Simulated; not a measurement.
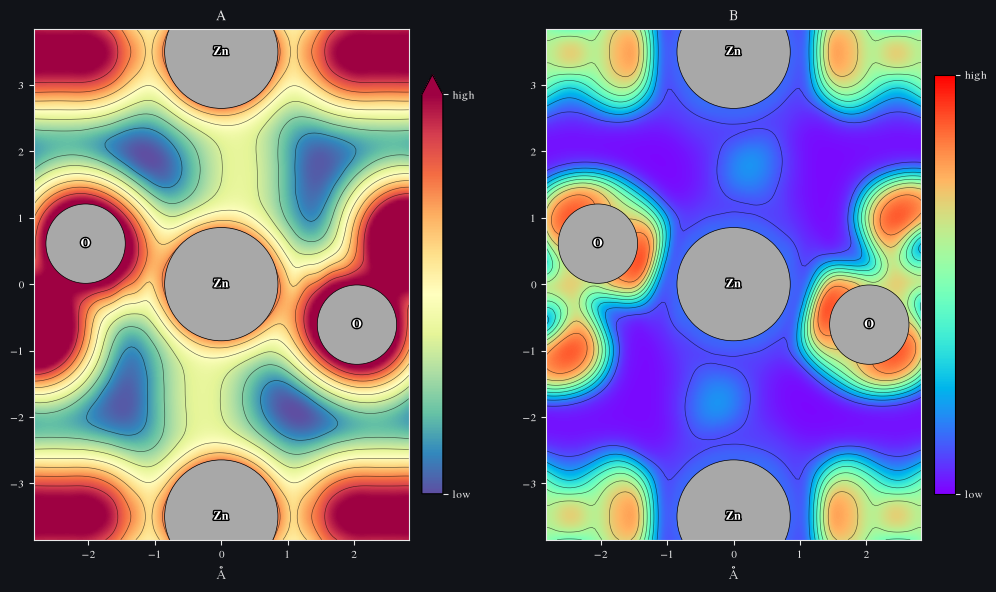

ZnO₂: 2 fields on the (011) plane of the conventional cell, with unlabelled colour scales. Grey discs cover the atomic cores.

Space group Pa-3; a cell that goes back to a database of computed crystals (as listed there, or changed since), not necessarily the ambient phase; PAW files of the earlier set (soft_1).

Method: DFT PBE, scalar-relativistic, plane waves, PAW.

```xyz
12
Lattice="4.9483 0.0000 0.0000 0.0000 4.9483 0.0000 0.0000 0.0000 4.9483" Properties=species:S:1:pos:R:3 pbc="T T T"
Zn    0.0000    2.4741    2.4741
Zn    2.4741    2.4741    0.0000
Zn    2.4741    0.0000    2.4741
Zn    0.0000    0.0000    0.0000
O     2.0430    0.4311    4.5172
O     0.4311    4.5172    2.0430
O     4.5172    2.0430    0.4311
O     2.9052    2.9052    2.9052
O     2.0430    2.0430    2.0430
O     0.4311    2.9052    4.5172
O     4.5172    0.4311    2.9052
O     2.9052    4.5172    0.4311
```

Question: Which field does each panel show? The fields are: electron localisation function and valence pseudo-density.

Answer: Panel A: valence pseudo-density. Panel B: electron localisation function. From the grid: Zn–O (2.13 Å): ρ at the midpoint is about 0.42 e/Å³; the ELF peaks at about 0.90 in the valence shell of O, 0.6 Å from its nucleus, and is about 0.20 at the midpoint: no localised pair shows between them.

Timing: the PBE cell relaxation behind this (12 atoms in its input) needed 28 s on 4 threads of Arm Neoverse N1, with a peak memory of 0.56 GiB. The command was `dft run input.yaml --threads 4 --pin off --max-ram 8192MiB --backend cpu --events-out ev --progress --plain --runs-dir out`. The host was shared, and the program was a development build.
